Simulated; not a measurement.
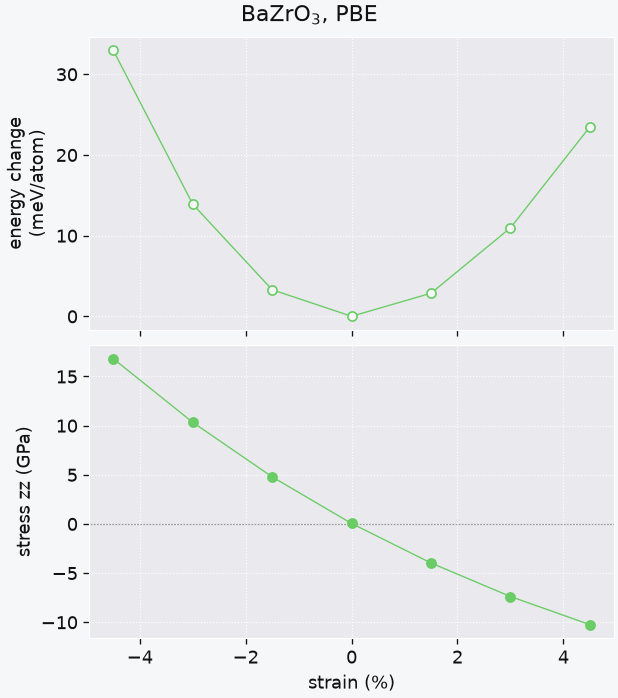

Plotted: energy change and stress zz against strain for BaZrO₃, space group Pm-3m (No. 221).

Starting cell:
```yaml
crystal:
  lattice:
    - [4.22681, 0.00000, 0.00000]
    - [0.00000, 4.22681, 0.00000]
    - [0.00000, 0.00000, 4.22681]
  atoms:
    - { symbol: Ba, position: [0.00000, 0.00000, 0.00000] }
    - { symbol: Zr, position: [0.50000, 0.50000, 0.50000] }
    - { symbol: O, position: [0.50000, 0.00000, 0.50000] }
    - { symbol: O, position: [0.50000, 0.50000, 0.00000] }
    - { symbol: O, position: [0.00000, 0.50000, 0.50000] }
```

How it was computed, with an electronic-structure code: energy, stress and cell of a relaxed crystal along a series of strains, atoms and what the cell freedom names relaxed within the symmetry; stress is positive in compression; plane waves with PAW datasets, Γ-centred k mesh; energies extrapolated to zero smearing. Level: PBE, no spin polarisation.

- wave cutoff: 420 eV
- k mesh: 6×6×6
- occupations: Gaussian
- smearing width: 0.02 eV
- strain kind: stretch along c with a and b held
- cell freedom: cell held, only c stretched

> Is the starting structure at a minimum along this coordinate?

Yes: the energy rises on both sides of the starting structure, which is therefore a minimum along this path.

> Read off the course of the stress zz.

It falls from 16.80 GPa at strain −4.5 % to −10.25 GPa at 4.5 %, and changes sign near 0.0 %.

The computed values:

```json
{"strain (%)": "-4.5", "energy change (meV/atom)": "32.95", "stress zz (GPa)": "16.80"}
{"strain (%)": "-3.0", "energy change (meV/atom)": "13.89", "stress zz (GPa)": "10.33"}
{"strain (%)": "-1.5", "energy change (meV/atom)": "3.29", "stress zz (GPa)": "4.78"}
{"strain (%)": "0.0", "energy change (meV/atom)": "0.00", "stress zz (GPa)": "0.04"}
{"strain (%)": "1.5", "energy change (meV/atom)": "2.86", "stress zz (GPa)": "-3.98"}
{"strain (%)": "3.0", "energy change (meV/atom)": "10.96", "stress zz (GPa)": "-7.39"}
{"strain (%)": "4.5", "energy change (meV/atom)": "23.47", "stress zz (GPa)": "-10.25"}
```

Time and hardware: 7 timed runs behind this (PBE single point; inputs of 5 atoms) needed 2.8 to 6.1 s of wall time each (median 4.7 s), on one thread of Arm Neoverse V1 or Arm Neoverse V2. Launch command: `dft run input.yaml --threads 1 --pin off --max-ram 2560MiB --backend cpu --events-out ev --progress --plain --runs-dir out`. The hosts were shared with other jobs. The program was a development build.
